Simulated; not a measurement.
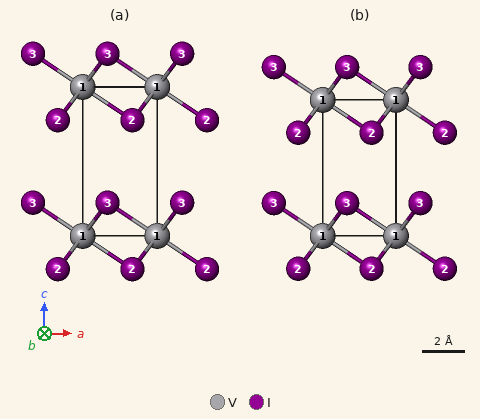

The structure of crystalline VI2 (set up in P-3m1) before (left) and after (right) a relaxation, at one scale.

The picture is a ball-and-stick view of the cell of the calculation, seen along the b axis.

Computed with an electronic-structure code, DFT PBE+D3(BJ), scalar-relativistic, plane waves, PAW.

Input file:
```yaml
crystal:
  lattice:
    - [4.116368139, 0.0, 0.0]
    - [-2.0581840695, 3.5648793797, 0.0]
    - [0.0, 0.0, 7.1192352701]
  atoms:
    - { symbol: V, position: [0.0, 0.0, 0.0], spin: 2.93 }
    - { symbol: I, position: [0.66666667, 0.33333333, 0.7768433] }
    - { symbol: I, position: [0.33333333, 0.66666667, 0.2231567] }
basis:
  ecutwfc: 420
kpoints:
  mp_grid: { grid: [9, 9, 4] }
hamiltonian:
  xc: pbe
  dispersion: d3bj
scf:
  occupations: { method: gaussian, width: 0.02 }
output:
  forces: true
  stress: true
  eigenvalues: true
  populations: true
magnetization:
  spin_polarized: true
relax:
  adjacent_minimum: "off"
  f_tol: 0.005
  max_steps: 80
  cell: { stress_tol: 0.05 }
```

Command:
```bash
dft run input.yaml --threads 1 --pin off --max-ram 2560MiB --backend cpu --events-out ev --progress --plain --runs-dir out
```

Summarise the run.

Answer. After 5 accepted moves (6 points after the start) the energy has fallen by 22.6 meV per atom. Largest force component: 0.14 eV/Å at the start, 0.00078 eV/Å at the end. The pressure goes from −1.86 to 0.00 GPa. The SCF was repeated once at an unchanged geometry on a basis and grid sized afresh for the cell, which shifted the energy by 0.6 meV per atom at most. The largest moves relative to the cell, 0.12 Å, are those of I2 and I3. I2 goes along −c. V stays in place. Cell: a = b 4.116 → 4.045 Å (−1.7 %), c 7.119 → 6.500 Å (−8.7 %). Volume −11.8 %. Among the contacts that change: V1–I2 2.859 → 2.813 Å. The space group stays P-3m1 (No. 164).

The PBE+D3(BJ) cell relaxation behind this (3 atoms in its input) needed 68 s (wall time) on one thread of Intel Xeon 6975P-C (Granite Rapids), with a peak memory of 0.56 GiB. The host was shared, and the program was a development build.
